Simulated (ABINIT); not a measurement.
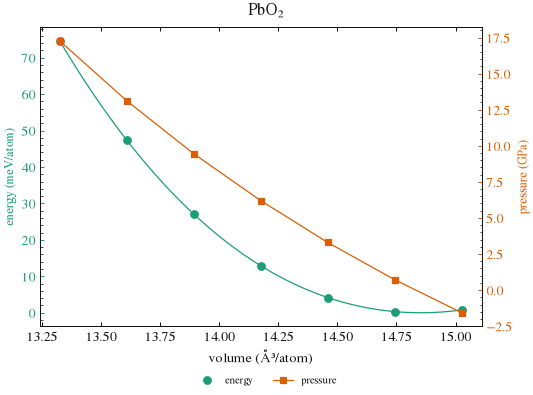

The plot gives the computed energy and pressure against volume for PbO₂, space group P4_2/mnm (No. 136).

Cell as given: a = 4.995 Å, b = 4.995 Å, c = 3.409 Å, α = 90.00°, β = 90.00°, γ = 90.00°; 6 atoms.

Method: plane-wave DFT, no spin polarisation; energies at scaled volumes of the given cell, shape and fractions fixed, counted from the fit's minimum, third-order Birch-Murnaghan fit (ABINIT 10.8.3). Level: PBE.

| setting | value |
| --- | --- |
| k mesh | 6×6×8 |
| occupations | Fermi–Dirac |
| smearing width | 0.05 eV |
| potentials | JTH PAW PBE v2.0 |
| wave cutoff | 625.9 eV |
| program settings | ecut fine grid 1224.51 eV |

How stiff is the solid, and where is its volume at rest?

Answer. A third-order Birch–Murnaghan fit gives V0 = 14.85 Å³/atom, B0 = 122 GPa and B′ = 5.1.

Read off the course of the pressure.

Answer. It falls from 17.27 GPa at volume 13.32 Å³/atom to −1.57 GPa at 15.03 Å³/atom, and changes sign near 14.83 Å³/atom.

Keep in mind: pressures at fixed basis lie under the slope of the energies; spin-orbit coupling left out, heavy elements; the atomic fractions, and in a volume scan the shape, are frozen while scaling, which makes layered, chain and framework solids too stiff.

Time and hardware: the PBE equation of state behind this (6 atoms in its input) took 25 min of wall time on one thread of Arm Neoverse V2. Launch command: `abinit run.abi > log 2>&1`. The host was shared with other jobs, which can slow a run.
